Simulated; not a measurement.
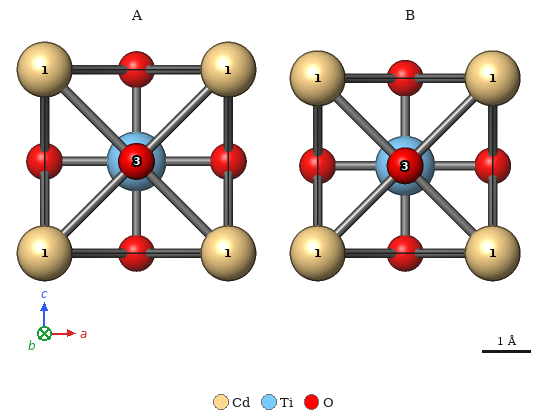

Two geometries of crystalline TiCdO₃ (a generated structure, set up in Pm-3m) (coarse preliminary run), drawn at one scale. One is the start of a relaxation, the other its converged end. Style: ball-and-stick. Shown: the cell of the calculation, along the b axis.

Computed with an electronic-structure code, DFT PBE+U, scalar-relativistic, plane waves, PAW. Set-up: plane-wave cutoff 420 eV; k-point mesh 6 × 6 × 6; occupations gaussian; smearing width 0.1 eV; U Ti 4.0 eV; no spin polarisation; cell and atoms relaxed; force threshold 0.05 eV/Å; at most 60 steps.

**Which of the two is the end point?**

Structure A is the relaxed one. Case: Sr → Cd on all its sites, cell and atoms relaxed. Over 4 accepted moves (6 points after the start) the energy falls by 158 meV per atom. All forces vanish by symmetry, so only the cell relaxes. Pressure: 35.77 GPa at the start and 0.20 GPa at the end. The SCF was repeated twice at an unchanged geometry on a basis and grid sized afresh for the cell, which shifted the energy by 13.7 meV per atom at most. The atoms keep their places relative to the cell (all moves are under 0.005 Å). The volume changes by +15.7 %, with a = b = c 3.708 → 3.892 Å (+5.0 %). Near-neighbour distances that change, for instance: Cd–O 2.622 → 2.752 Å, O–Ti 1.854 → 1.946 Å. The space group stays Pm-3m (No. 221).

Timing: a run of the PBE+U cell relaxation behind this (5 atoms in its input) needed 11 s of wall time on one thread of Intel Xeon 6975P-C (Granite Rapids), with a peak memory of 0.44 GiB. The command was `dft run input.yaml --threads 1 --pin off --max-ram 2560MiB --backend cpu --events-out ev --progress --plain --runs-dir out`. The host was shared with other jobs. The program was a development build.
